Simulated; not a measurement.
Structure data:

```
Pt Se
1.0
     3.76100    0.00000    0.00000
    -1.88050    3.25712    0.00000
     0.00000    0.00000    4.86394
Pt Se
1 2
Direct
  0.00000 0.00000 0.00000
  0.33333 0.66667 0.73940
  0.66667 0.33333 0.26060
```

What crystal do these data define?

Answer. The stoichiometry is PtSe$_{2}$. The atoms follow space group P-3m1 (No. 164); the Bravais lattice is primitive hexagonal. The prototype is cadmium iodide (CdI₂, 1T) type. In the cell are 1 Pt, 2 Se, which makes 1 formula unit. Pt is linked to six Se in a distorted octahedral arrangement at 2.51 Å. About every Se there are three Pt in a trigonal pyramidal arrangement at 2.51 Å. The contacts within bonding distance build PtSe2 layers parallel to (001).

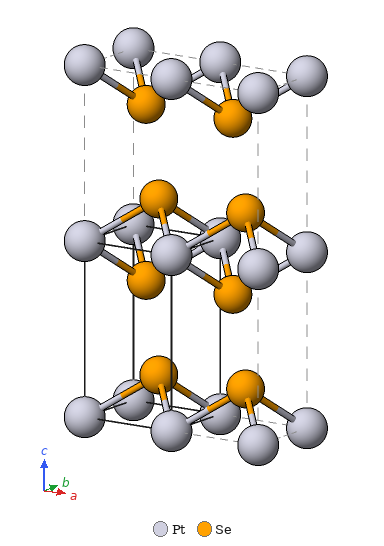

Ball-and-stick representation of a periodic structure, projected slightly off an axis. Solid lines give the conventional unit cell, repeated here 2×1×2 times. Colours: platinum light grey, selenium orange.

Origin of the cell: a structure listed in the Materials Project. The picture shows the end point of a geometry optimisation with the program, DFT, PBEsol, plane waves, PAW.

The PBEsol relaxation behind this (12 atoms in its input) took 74 s of wall time on one NVIDIA H100 GPU, with 2 threads of AMD EPYC 7R13 (Zen 3). The host was shared with other jobs. The program was a development build.
